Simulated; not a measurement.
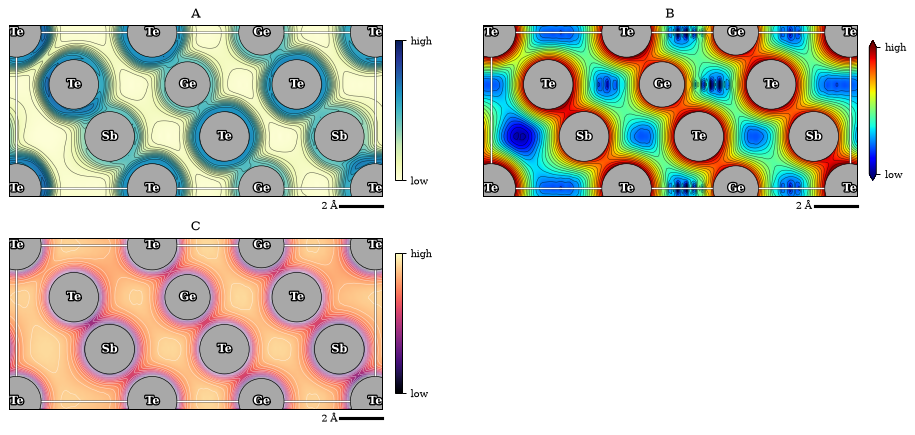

Ge2Sb2Te5: 3 fields on the (110) plane of the conventional cell, with unlabelled colour scales. Grey discs cover the atomic cores.

Space group P-3m1; a structure from a database of computed crystals, not necessarily the ambient phase.

Theory: Kohn-Sham DFT of a periodic cell, RPBE, built-in PAW.

Match the panels to the quantities (electron localisation function, electrostatic potential energy of an electron and valence pseudo-density).

Answer. Panel A: electron localisation function. Panel B: valence pseudo-density. Panel C: electrostatic potential energy of an electron (low next to the atoms, rising into the space between them). From the grid: Ge–Te (3.00 Å): the density is about 0.26 e/Å³ at the midpoint; the ELF peaks at about 0.65 in the valence shell of Te, 1.3 Å from its nucleus, and is about 0.55 at the midpoint. Sb–Te (3.01 Å): ρ is about 0.31 e/Å³ halfway; the ELF peaks at about 0.65 in the valence shell of Te, 1.3 Å from its nucleus, and is about 0.60 at the midpoint.

Run time: a run of the RPBE band structure behind this (9 atoms in its input) took 25 s of wall time on 4 threads of Arm Neoverse V2, with a peak memory of 1.6 GiB. The host was shared with other jobs. The program was a development build.
